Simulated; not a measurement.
System: InRh, space group Pm-3m (No. 221).

Starting cell:
```
In Rh
1.0
     3.19600    0.00000    0.00000
     0.00000    3.19600    0.00000
     0.00000    0.00000    3.19600
In Rh
1 1
Direct
  0.50000 0.50000 0.50000
  0.00000 0.00000 0.00000
```

Calculation: plane-wave DFT, no spin polarisation; energies at scaled volumes of the given cell, shape and fractions fixed, counted from the fit's minimum, third-order Birch-Murnaghan fit. Level: r2SCAN.

| setting | value |
| --- | --- |
| k mesh | 8×8×8 |
| occupations | Fermi–Dirac |
| smearing width | 0.05 eV |
| potentials | built-in PAW |
| wave cutoff | 500 eV |
| density cutoff | 2000 eV |

Predict the energy and pressure against volume. The volume takes the values 15.34, 15.67, 16.00, 16.32, 16.65, 16.98, 17.30 Å³/atom.

A third-order Birch–Murnaghan fit gives V0 = 16.44 Å³/atom, B0 = 171 GPa and B′ = 5.0. The energy is 45.15 meV/atom at volume 15.34 Å³/atom and 21.53 meV/atom at 17.30 Å³/atom; the lowest computed point is at volume 16.32 Å³/atom (0.49 meV/atom). The pressure falls from 14.09 GPa at volume 15.34 Å³/atom to −7.64 GPa at 17.30 Å³/atom, and changes sign near 16.45 Å³/atom.

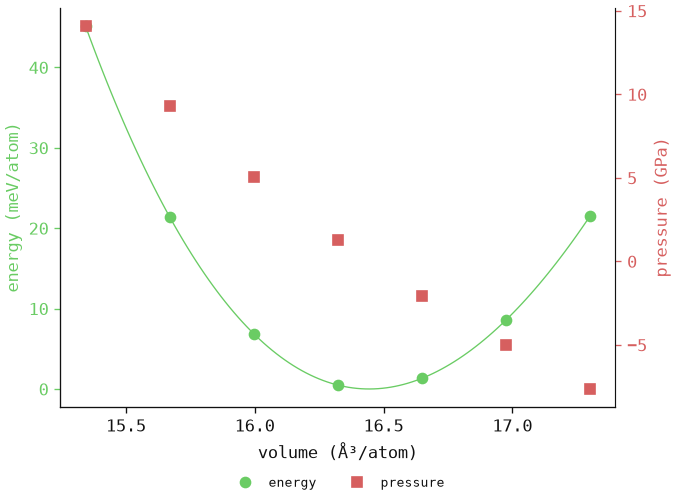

Cost: a run of the r2SCAN equation of state behind this (2 atoms in its input) took 47 s of wall time on 2 threads of Intel Xeon at 2.5 GHz (Skylake/Cascade Lake). The host was shared, and the program was a development build.
